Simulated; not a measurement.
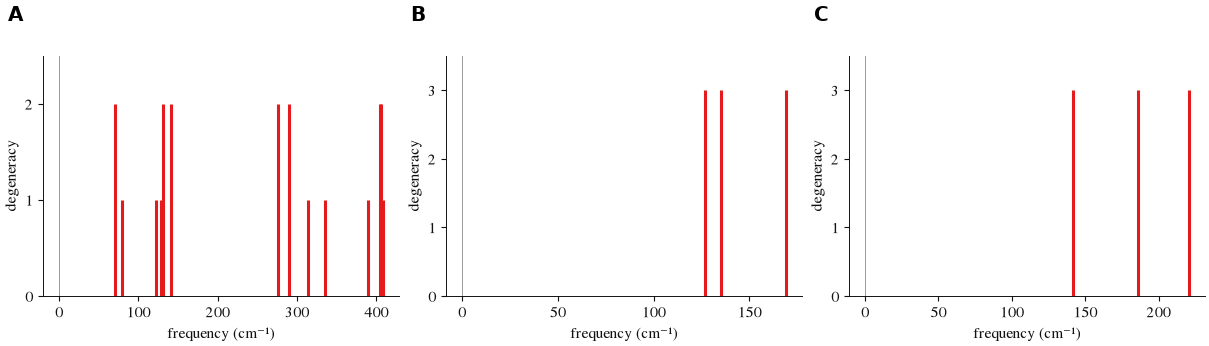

Each panel shows the zone-centre optical phonon frequencies (the three acoustic modes are left out) for one of these solids: HfIr₃, Pm-3m (No. 221), 15.4 Å³/atom; HfRh₃, Pm-3m (No. 221), 14.5 Å³/atom; InP₃, R-3m (No. 166), 19.6 Å³/atom.

How it was computed, with an electronic-structure code: harmonic phonon frequencies at the zone centre with atoms at rest in the given cell, without the long-range term of polar modes, the three translations left out, imaginary frequencies are negative; plane waves with PAW datasets, Γ-centred k mesh. Level: PBEsol, no spin polarisation.

**Match the panels to the solids.**

A is InP₃ (modes from 71.0 to 408.7 cm⁻¹); B is HfIr₃ (modes from 126.9 to 169.2 cm⁻¹); C is HfRh₃ (modes from 141.5 to 220.9 cm⁻¹).

For HfIr₃, limits of the calculation: metal sensitive to the k mesh.

For HfRh₃, limits of the calculation: metal sensitive to the k mesh.

For InP₃, limits of the calculation: metal sensitive to the k mesh.

Timing: 3 timed runs behind this (PBEsol phonon) took 1.8 to 15 min of wall time each, on 1 to 4 threads of Arm Neoverse V1. The hosts were shared with other jobs. The program was a development build.
